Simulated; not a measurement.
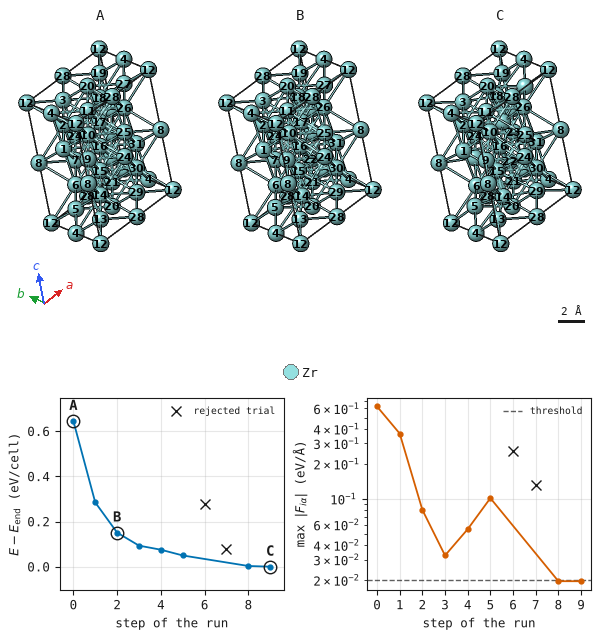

Frames of a relaxation of a defect cell of composition Zr, marked on the history of the run. A ball-and-stick model of the cell of the calculation, seen slightly off an axis.

Case: Zr vacancy, atoms relaxed.

Theory: DFT PBE, scalar-relativistic, plane waves, PAW. Settings: plane-wave cutoff 420 eV; k-point mesh 4 × 4 × 4; occupations gaussian; smearing width 0.1 eV; no spin polarisation; atoms relaxed in a fixed cell; force threshold 0.02 eV/Å; at most 50 steps.

Describe the path.

Over 7 accepted moves (9 points after the start) the energy falls by 0.645 eV per cell of the calculation. Largest force component: 0.62 eV/Å at the start, 0.02 eV/Å at the end. The line search rejected the trial steps at points 6, 7 of the run, counted from 0. The largest moves, 0.29 Å, are those of Zr6, Zr10, Zr14, Zr18, Zr22 and Zr26. Zr22 goes along [−1 1 −1]. The cell doesn't change. Among the contacts that change: Zr10–Zr28 3.575 → 3.289 Å, Zr11–Zr13 3.575 → 3.823 Å, Zr15–Zr30 3.096 → 3.342 Å, Zr13–Zr30 3.096 → 2.881 Å. Cost: 4.7 min on 4 threads of Intel(R) Xeon(R) Processor @ 2.30GHz (shared host), peak memory 1.9 GiB. From step 0 to 2: Zr atoms move most (0.16 Å), energy −0.494 eV per cell of the calculation. From step 2 to 9: Zr atoms move most (0.17 Å), energy −0.151 eV per cell of the calculation.

```tsv
step	E − E(0), meV/atom	largest force component, eV/Å	note
0	0.00	0.6236	
1	-11.63	0.3648	
2	-15.94	0.0803	
3	-17.80	0.0325	
4	-18.38	0.0548	
5	-19.20	0.1013	
6	-11.92	0.2605	rejected
7	-18.29	0.1302	rejected
8	-20.71	0.0195	
9	-20.80	0.0195
```
